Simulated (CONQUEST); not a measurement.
**TiPd: 7 runs along one coordinate**

System: TiPd (Pm-3m, 2 atoms in the cell).
Method: Kohn-Sham DFT of a periodic cell, PBE, PseudoDojo NC PBE, no spin polarisation (CONQUEST 1.3).

The 7 runs differ only in the geometry, by an even scaling of the cell at fixed fractional positions. The structure derives from an entry of the Crystallography Open Database.

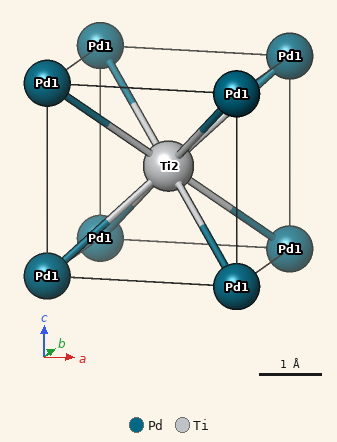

Figure 1. The structure of run 4 (ball-and-stick view of the cell of the calculation, seen slightly off an axis; atoms are numbered from 1 in the order of the input).

## Input of run 4
```
IO.Title TiPd
IO.Coordinates coords.dat
IO.FractionalAtomicCoords T
IO.Iprint 2
IO.Iprint_init 1
General.NumberOfSpecies 2
General.PseudopotentialType hamann
AtomMove.TypeOfRun static
AtomMove.FullStress T
Grid.PointsAlongX 36
Grid.PointsAlongY 36
Grid.PointsAlongZ 36
DM.SolutionMethod diagon
Diag.MPMesh T
Diag.GammaCentred T
Diag.MPMeshX 8
Diag.MPMeshY 8
Diag.MPMeshZ 8
Diag.kT 0.00183747
minE.SCTolerance 1e-6
SC.MaxIters 100
IO.AtomChargeOutput T
%block ChemicalSpeciesLabel
1 106.420 Pd
2 47.880 Ti
%endblock
```

Command:
```bash
OMP_NUM_THREADS=1 Conquest
```

Lattice vectors (Å) and fractional positions of run 4:
```
   3.180000    0.000000    0.000000
   0.000000    3.180000    0.000000
   0.000000    0.000000    3.180000
Pd  0.000000  0.000000  0.000000
Ti  0.500000  0.500000  0.500000
```

Run 2 has the same physical settings and fractional positions; its lattice vectors (Å) are:
```
   3.137022    0.000000    0.000000
   0.000000    3.137022    0.000000
   0.000000    0.000000    3.137022
```

## Results, with one run withheld

| run | volume per atom (Å³) | free energy per atom, from the lowest run given (meV) | pressure (GPa) |
| --- | --- | --- | --- |
| 1 | 15.114 | 34.29 | 11.21 |
| 2 | 15.436 | ? | ? |
| 3 | 15.757 | 4.08 | 3.58 |
| 4 | 16.079 | 0.00 | 0.71 |
| 5 | 16.400 | 1.52 | −2.33 |
| 6 | 16.722 | 9.16 | −4.90 |
| 7 | 17.043 | 21.28 | −7.16 |

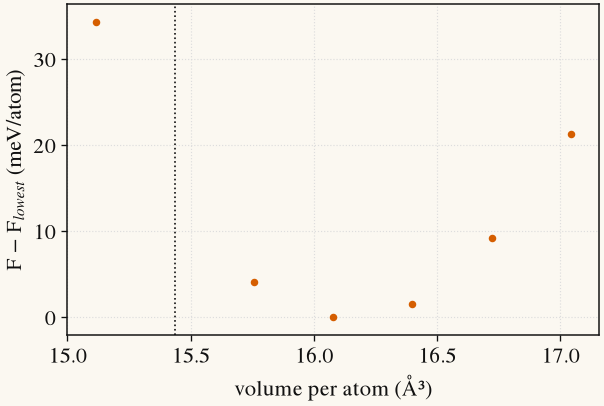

Figure 2. Free energy per atom of the runs given; the dotted line marks run 2.

Estimate the energy of run 2 from the others.

A cubic polynomial in V^(−2/3) (the Birch–Murnaghan form), fitted to the 6 runs given, misses them by at most 0.18 meV per atom. With x = V^(−2/3) − 0.15642 Å⁻², it reads F = −0.23577 − 249.1 x + 6.9527e+05 x² + 1.6308e+06 x³ (meV per atom). At run 2 it gives 15.32 meV per atom, and the run itself gives 15.59. The slope of the fit gives a pressure −dF/dV of 7.43 GPa there, and the run prints 7.64 GPa. The two needn't agree exactly: the fit is approximate, and the printed stress carries an error of its own. The fit has its minimum at 16.137 Å³ per atom, where V d²F/dV² gives 151 GPa: the bulk modulus at this level, since symmetry fixes the shape and the positions.

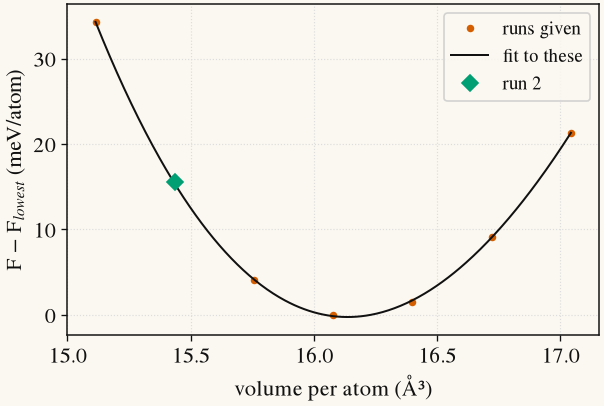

Figure 3. The fit and the withheld run.

## Some lines of the output (run 2)
```
[...]
          DFT Total Energy                 :      -194.857158248109499 Ha
          Free Energy (E-TS)               :      -194.878630520303886 Ha
          DFT Total Energy                 :      -194.875902796106686 Ha
          Free Energy (E-TS)               :      -194.878736612909023 Ha
          DFT Total Energy                 :      -194.874900594856683 Ha
          Free Energy (E-TS)               :      -194.878374305524574 Ha
          DFT Total Energy                 :      -194.877294528984237 Ha
          Free Energy (E-TS)               :      -194.878374604718175 Ha
          DFT Total Energy                 :      -194.877295305706411 Ha
          Free Energy (E-TS)               :      -194.878374338834107 Ha
          DFT Total Energy                 :      -194.877294827872959 Ha
      | Free Energy as E-TS      =      -194.878374338834107 Ha
      |* DFT total energy        =      -194.877294827872959 Ha
    force: Average pressure:      7.63882458 GPa
```

Notes: With a small basis of atomic orbitals these values can differ much from converged plane-wave results.

Run times: 7 timed runs behind this (PBE equation of state) took 2.3 to 2.8 min of wall time each (median 2.6 min), on one thread of Intel Xeon Platinum 8375C (Ice Lake). The hosts were shared with other jobs, which can slow a run.
